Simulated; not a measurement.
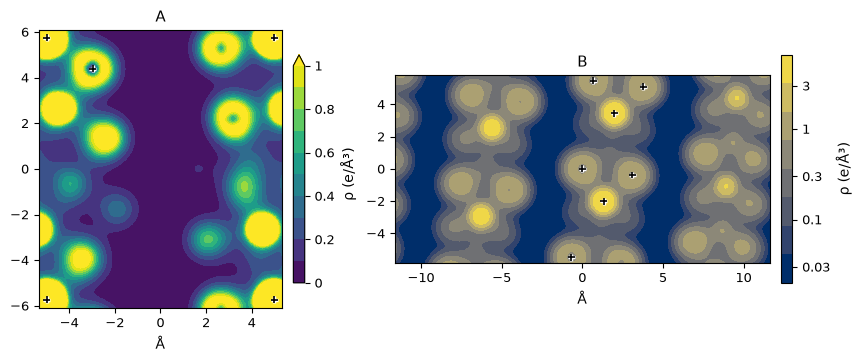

The valence electron density of 2 systems, each on a plane through atoms (crosses mark nuclei in the plane).

The calculation used DFT PBE, scalar-relativistic, plane waves, PAW.

System 1: MoS$_{2}$, the (111) plane of the conventional cell. Space group R3m; a structure from a database of computed crystals, not necessarily the ambient phase; computed without spin polarisation.

System 2: ReMo$_{12}$S$_{26}$ (cell with a defect), the (101) plane of the calculation cell. Spin-polarised.

```xyz
39
Lattice="-1.5926 -6.4364 -7.4383 -4.7778 4.5974 -7.4383 6.3704 1.8390 -7.4383" Properties=species:S:1:pos:R:3 pbc="T T T"
Re   -3.1852   -1.8390  -14.8816
Mo    0.0067   -1.8235  -14.8816
Mo   -0.0168   -3.6799   -7.4432
Mo   -1.5776    0.9185  -14.8816
Mo   -1.5881   -0.9179   -7.4432
Mo   -3.1751    1.8254   -7.4432
Mo    3.1842   -1.8436  -14.8816
Mo    1.5890    0.9226  -14.8816
Mo    1.5939   -0.9188   -7.4432
Mo   -0.0012    3.6787  -14.8816
Mo   -0.0084    1.8264   -7.4434
Mo    4.7711   -4.5838  -14.8816
Mo    3.1851    1.8375   -7.4433
S     3.1852    0.0000  -13.3238
S     0.0022   -1.8430   -5.8831
S     1.5950    2.7624  -13.3215
S    -1.5912    0.9130   -5.8749
S     0.0023    5.5174  -13.3212
S     1.5879   -2.7583  -13.3215
S    -1.5932    2.7562  -13.3212
S     1.5909    0.9211   -5.8828
S    -4.7614   -2.7497  -13.3374
S    -1.6084   -2.7487  -13.3374
S     4.7714   -2.7564  -13.3134
S     0.0049    0.0044  -13.3134
S    -3.1857   -0.0186  -13.3374
S    -3.1852   -1.8389   -9.0013
S     0.0021   -1.8431   -9.0034
S     1.5951    2.7624  -16.4418
S    -1.5912    0.9130   -9.0115
S     4.7801    0.9201   -9.0037
S     1.5879   -2.7583  -16.4418
S     3.1845   -1.8412   -9.0037
S     1.5909    0.9212   -9.0037
S    -3.1688    3.6868   -8.9874
S    -0.0158    3.6877   -8.9874
S    -1.5989   -4.5953   -9.0115
S     0.0049    0.0044  -16.4499
S    -3.1857   -0.0186  -16.4258
```

> Which map belongs to which system?

Panel A is system 2, ReMo$_{12}$S$_{26}$: the plane holds Mo and S. Mo–S (2.42 Å): the density is about 0.59 e/Å³ at the midpoint. Panel B is system 1, MoS$_{2}$: the plane holds Mo and S. Mo–S (2.41 Å): ρ is about 0.6 e/Å³ halfway.

Wall time of the runs: PBE cell relaxation (3 atoms), 4.6 min on one thread of Intel Xeon Platinum 8488C (Sapphire Rapids); PBE relaxation (39 atoms), 5.9 min on 4 threads of AMD EPYC (Zen 3). Launch command of the longer: `dft run input.yaml --threads 4 --pin off --max-ram 10240MiB --backend cpu --events-out ev --progress --plain --runs-dir out`. The times give a sense of scale, and aren't a controlled comparison. The hosts were shared, and the program was a development build.
